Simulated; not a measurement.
System: AlNi₂.

Space group P-3m1; the calculation finds a residual pressure of about 7 GPa at this fixed cell; computed without spin polarisation. The cell comes from a database of computed structures, not from a measurement.

```
CELL_PARAMETERS angstrom
3.97400 0.00000 0.00000
-1.98700 3.44159 0.00000
0.00000 0.00000 4.90426
ATOMIC_POSITIONS crystal
Al 0.33333 0.66667 0.18987
Al 0.66667 0.33333 0.81013
Ni 0.33333 0.66667 0.68511
Ni 0.66667 0.33333 0.31489
Ni 0.00000 0.00000 0.50000
Ni 0.00000 0.00000 0.00000
```

The calculation used DFT PBE, scalar-relativistic, plane waves, PAW.

**What makes up the frontier states of this crystal?**

The calculation finds no gap at the Fermi level. The states at the Fermi level: Ni 3d (75 %) and Al 3p (15 %) by Löwdin projection on a minimal orbital set; in space Ni about 95 % and Al little.

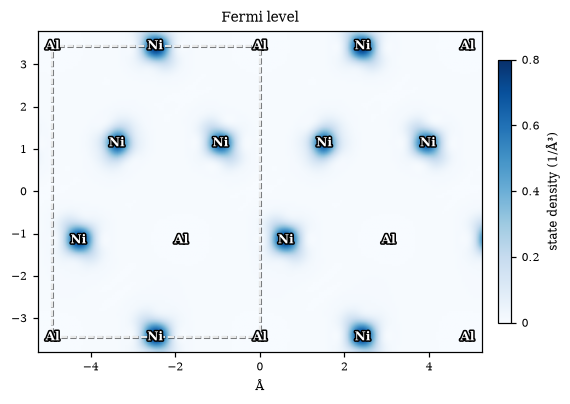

Computed densities of these states (window −0.25 to +0.25 eV about the Fermi level) on the (110) plane of the conventional cell.

Core electrons are frozen (PAW), so the fields are smoothed inside the atomic spheres.

Of two timed runs behind this (inputs of 6 atoms), the shorter took 9.3 s of wall time and the longer 30 s, on 2 threads of Intel Xeon 6975P-C (Granite Rapids). Launch command: `dft run input.yaml --threads 2 --pin off --max-ram 4096MiB --backend cpu --events-out ev --progress --plain --runs-dir out`. The hosts were shared, and the program was a development build.
